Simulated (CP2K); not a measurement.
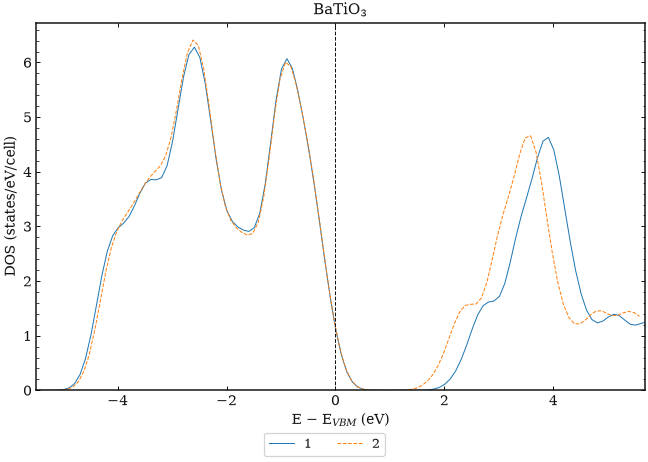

Total densities of states of BaTiO₃, space group Amm2, 5 atoms in the primitive cell (a = 3.99 Å, b = 4.02 Å, c = 4.02 Å, α = 89.83°, β = 90.00°, γ = 90.00°), by two methods on the same cell. The DOS curves are built from the levels of the k mesh with Gaussians 0.55 eV wide, which also blur the band edges; ripples of that width can come from the mesh. Each is counted from its own valence-band top.

Q: Which curve is which? The methods: LDA, SCAN.

A: 1 is SCAN; 2 is LDA. SCAN gives a gap of 2.17 eV and LDA gives a gap of 1.78 eV.

Settings. SCAN: POTENTIAL_UZH Ba GTH-SCAN-q10, Ti GTH-SCAN-q12, O GTH-SCAN-q6; TZVP-MOLOPT-SCAN-GTH basis, no spin polarisation, no spin-orbit coupling, 7×7×7 k mesh, Fermi-Dirac smearing of 0.05 eV (CP2K 2026.2). LDA: GTH_POTENTIALS Ba GTH-PADE-q10, Ti GTH-PADE-q12, O GTH-PADE-q6; TZVP-MOLOPT-PBE-GTH basis, no spin polarisation, no spin-orbit coupling, 7×7×7 k mesh, Fermi-Dirac smearing of 0.026 eV (CP2K).

Gaps are the smallest over all k points computed. The cell is at −7 GPa in LDA and 1 GPa in SCAN. The basis of atomic orbitals isn't converged, which shifts gaps and empty levels. LDA, GGA and most meta-GGA functionals understate gaps.

Wall time of the runs with 5 atoms in the input: LDA band structure, 85 s; SCAN band structure, 1.9 min. They ran on 3 MPI ranks of Arm Neoverse V2. Launch command: `OMP_NUM_THREADS=1 mpirun -n 3 cp2k.psmp -i batio3_bands.inp -o batio3_bands.out`. Each time covers all that its run computed. The hosts were shared with other jobs, which can slow a run.
